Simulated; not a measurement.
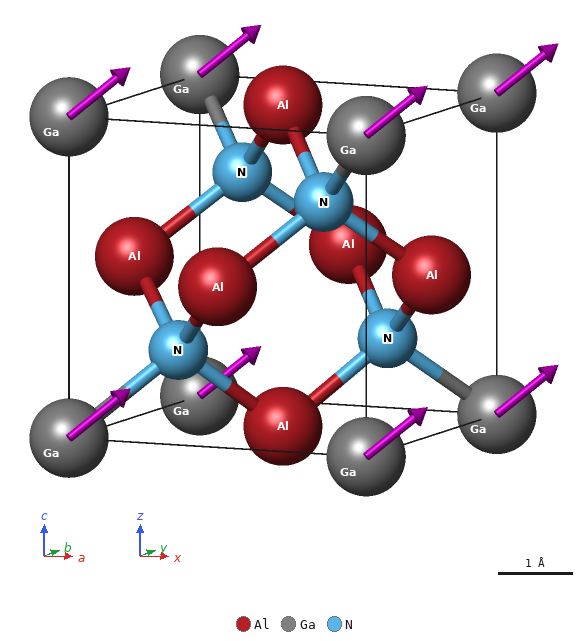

A scan of solid Al3GaN4 (P-43m): the whole Ga sublattice is shifted rigidly, along Cartesian [1 1 1], all else fixed. The picture shows the reference cell. The purple arrows give the direction of positive displacement. The picture is a ball-and-stick view of the cell of the calculation, seen slightly off an axis.

Theory: DFT r2SCAN, scalar-relativistic, plane waves, PAW. (plane-wave cutoff 500 eV; k-point mesh 6 × 6 × 6; occupations gaussian; smearing width 0.05 eV; no spin polarisation). Energies (free energies at the smearing named) are counted from the relaxed crystal.

```
Al Ga N
1.0
     4.40124    0.00000    0.00000
     0.00000    4.40124    0.00000
     0.00000    0.00000    4.40124
Al Ga N
3 1 4
Direct
  0.50000 0.50000 0.00000
  0.50000 0.00000 0.50000
  0.00000 0.50000 0.50000
  0.00000 0.00000 0.00000
  0.74446 0.74446 0.25554
  0.74446 0.25554 0.74446
  0.25554 0.74446 0.74446
  0.25554 0.25554 0.25554
```

Question: What energies does the calculation give (the displacement: −0.1000, −0.0750, −0.0500, −0.0250, 0.0000, 0.0250, 0.0500, 0.0750, 0.0875, 0.1000 Å)?

Answer:
```csv
displacement (Å),ΔE (meV/cell)
−0.1000,85.3
−0.0750,49.2
−0.0500,22.4
−0.0250,5.8
0.0000,0.0
0.0250,6.1
0.0500,24.9
0.0750,57.7
0.0875,79.7
0.1000,105.6
```

The lowest computed point lies at the displacement 0.00 Å (0.0 meV/cell). At the ends of the scan the energy is 85.3 meV/cell (−0.10 Å) and 105.6 meV/cell (0.10 Å). A fit over the points gives a curvature at zero of about 19 eV/Å² per cell. The well is lopsided: at ±0.1000 Å the energy is 1.2 times higher on the positive side. At the highest point the shortest interatomic distance is 1.85 Å, against 1.89 Å in the reference. The distortion takes the space group from P-43m to R3m.

The computed profile:

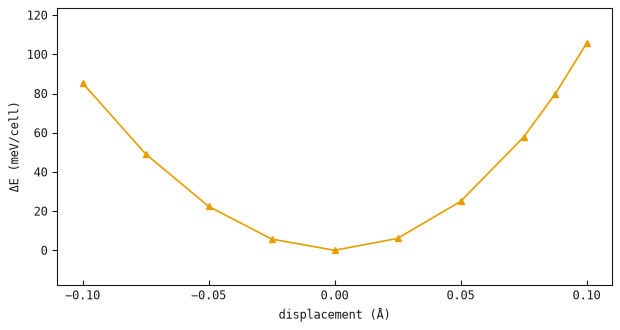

Run times: 10 of the runs behind this (r2SCAN single point; inputs of 8 atoms) took 10 to 14 s of wall time each (median 12 s), on 2 threads of Intel Xeon Platinum 8259CL (Skylake/Cascade Lake). Launch command: `dft run input.yaml --threads 2 --pin off --max-ram 5120MiB --backend cpu --events-out ev --progress --plain --runs-dir out`. The hosts were shared, and the program was a development build.
